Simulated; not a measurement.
TiAl₂. A set of calculations on one system.

Space group Cmmm; not relaxed (largest force 0.9 eV/Å).

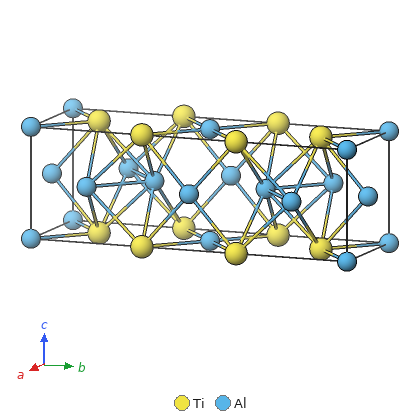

The conventional cell.

```
CELL_PARAMETERS angstrom
3.95910 0.00000 0.00000
0.00000 12.09440 0.00000
0.00000 0.00000 4.03150
ATOMIC_POSITIONS crystal
Ti 0.00000 0.35100 0.00000
Ti 0.50000 0.85100 0.00000
Ti 0.50000 0.14900 0.00000
Ti 0.00000 0.64900 0.00000
Al 0.00000 0.00000 0.00000
Al 0.50000 0.50000 0.00000
Al 0.00000 0.17600 0.50000
Al 0.50000 0.67600 0.50000
Al 0.50000 0.32400 0.50000
Al 0.00000 0.82400 0.50000
Al 0.50000 0.00000 0.50000
Al 0.00000 0.50000 0.50000
```

Theory: DFT PBE, scalar-relativistic, plane waves, PAW.

Core electrons are frozen (PAW), so the maps are meaningful between the atoms, not at the nuclei.

### 1. Bonding charge

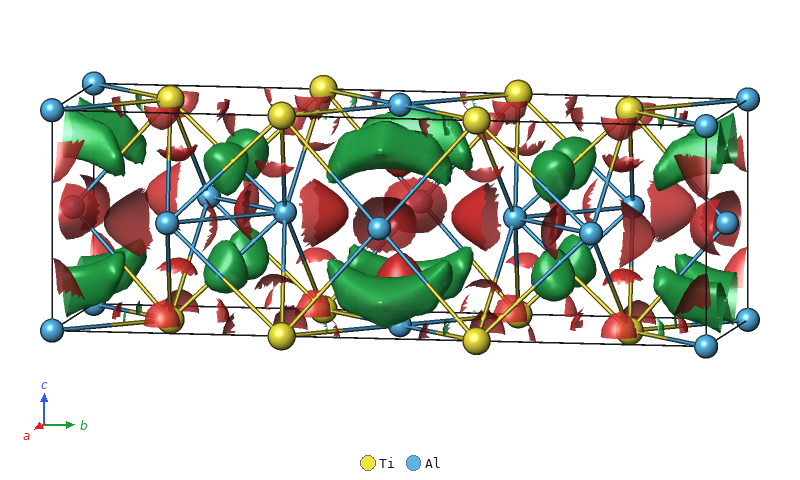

Deformation density (self-consistent density less superposed neutral spherical atoms): green surfaces at +0.03 and red ones at −0.03 e/Å³, in the conventional cell seen slightly off an axis (the regions close to the nuclei are left out). Cores are masked to 1.0 Å (Ti) and 0.8 Å (Al).

Question: Where does charge go when the atoms form this crystal?

Answer: Al–Al (2.67 Å): Δρ is +0.02 e/Å³ at the midpoint. Al–Ti (2.68 Å): Δρ is +0.02 e/Å³ at the midpoint. Ti–Ti (3.14 Å): Δρ is +0.016 e/Å³ at the midpoint. Over the whole cell, outside the masked cores, the largest gain, 0.04 e/Å³, lies 1.5 Å from an aluminium nucleus and 2.1 Å from a titanium one, and the largest loss lies at the edge of the masked core of Al. In all about 0.17 e an atom is rearranged against the free atoms. Bader charges: Ti +0.78 and Al −0.39 e. Among metals such charges hang on how the charge between the atoms is shared out.

### 2. Change of volume

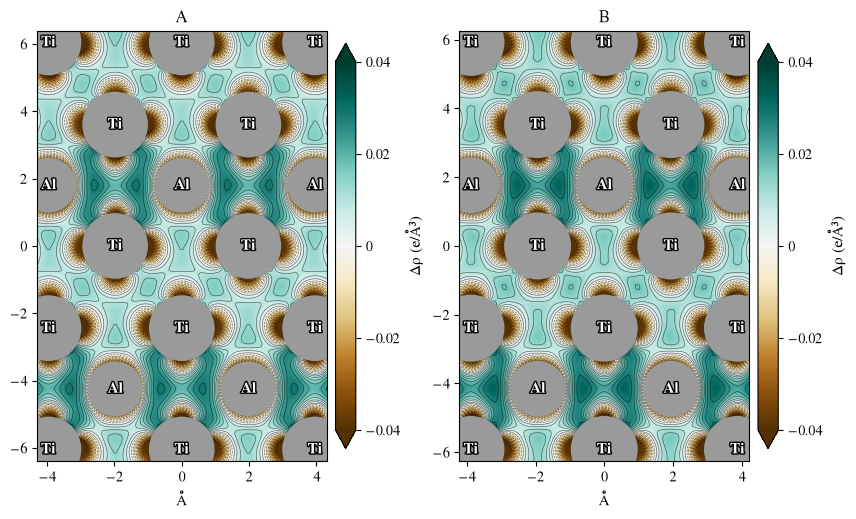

TiAl₂: deformation density on the (001) plane of the conventional cell at two volumes, with the same fractional coordinates and one colour scale. Grey discs cover the cores. Panel B has 94 % of the volume of panel A.

Question: What changes between the database cell and the scaled one?

Answer: From A to B, Al–Ti goes from 2.68 to 2.62 Å, and Δρ at its midpoint stays at +0.02 e/Å³.
- The pressure is −0.1 GPa in A and 7.5 GPa in B.
- The rearranged charge is 0.17 e an atom in A and 0.17 e in B.
- The scaled cell isn't relaxed: forces reach 1.1 eV/Å.

### 3. Moving an atom

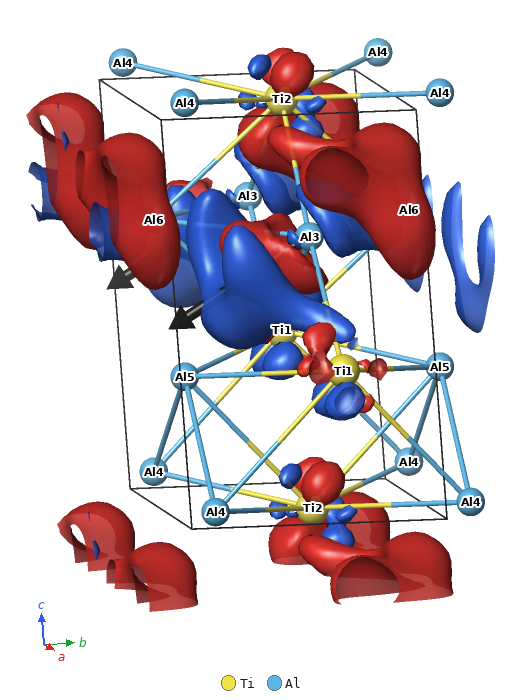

Al3 was moved by 0.05 Å roughly along [−1 −2 −1] in the axes of the cell drawn (arrow, not to scale). Change of the density less the rigid motion of the neutral atom's own density: blue surfaces at +0.0015 and red ones at −0.0015 e/Å³, in the cell of the calculation (origin moved) seen slightly off an axis.

Not relaxed before the move (largest force component 0.9 eV/Å).

Question: How do the electrons respond beyond following the atom?

Answer: About 0.03 e is rearranged in the cell. Outside the cores the largest gain lies at the edge of the masked core of Ti, and the largest loss lies there too, on other sides.

Question: What restoring force does the calculation give for this move?

Answer: The force on it changes by 0.32 eV/Å along the move, against it: a stiffness of about 6.5 eV/Å² for this sublattice shift.

### 4. Putting it together

The two pressures give a mean stiffness −ΔP/Δln V of about 122 GPa over this range, with the atoms held at their fractional positions.

Cost: 3 timed runs behind this (inputs of 6 atoms) took 75 s to 2.3 min of wall time each, on 2 threads of Arm Neoverse N1. Launch command: `dft run input.yaml --threads 2 --pin off --max-ram 4096MiB --backend cpu --events-out ev --progress --plain --runs-dir out`. The hosts were shared, and the program was a development build.
